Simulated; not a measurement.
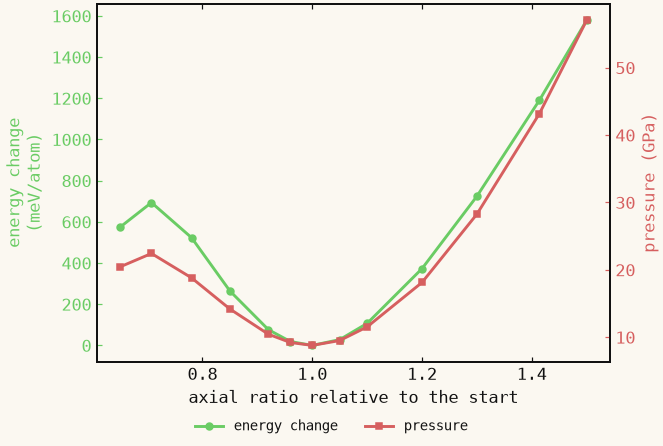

Plotted: energy change and pressure against relative axial ratio for Ir, space group Fm-3m (No. 225).

Cell as given: a = 2.715 Å, b = 2.715 Å, c = 2.715 Å, α = 60.00°, β = 60.00°, γ = 60.00°; 1 atom.

Method: deformation of a crystal at fixed volume, lengths along the axis scaled against those across it, fractional coordinates fixed, by plane-wave density functional theory with PAW datasets, free energies less that of the undisturbed cell, pressure positive in compression; scalar-relativistic. Level: PBE, no spin polarisation.

wave cutoff 300 eV; k mesh 24×24×24; occupations Gaussian; smearing width 0.15 eV; k shift (0, 0, 0) (mesh steps); start as given; path tetragonal; axis direction (0, 0, 1) (Cartesian unit vector).

The numbers behind the figure:

```
axial ratio relative to the start  energy change (meV/atom)  pressure (GPa)
                            0.650                       574            20.4
                            0.707                       693            22.4
                            0.780                       523            18.8
                            0.850                       264            14.2
                            0.920                        77            10.4
                            0.960                        19             9.2
                            1.000                         0             8.8
                            1.050                        28             9.5
                            1.100                       107            11.5
                            1.200                       373            18.1
                            1.300                       724            28.3
                            1.414                      1191            43.2
                            1.500                      1579            57.0
```

Keep in mind: cutoff under the advised one; reference crystal is not relaxed.

Timing: 13 of the runs behind this (PBE single point) needed 7 to 16 s of wall time each (median 11 s), on one thread of Intel Xeon Platinum 8259CL (Skylake/Cascade Lake). Launch command: `dft run input.yaml --threads 1 --pin off --max-ram 2560MiB --backend cpu --events-out ev --progress --plain --runs-dir out`. The hosts were shared with other jobs. The program was a development build.
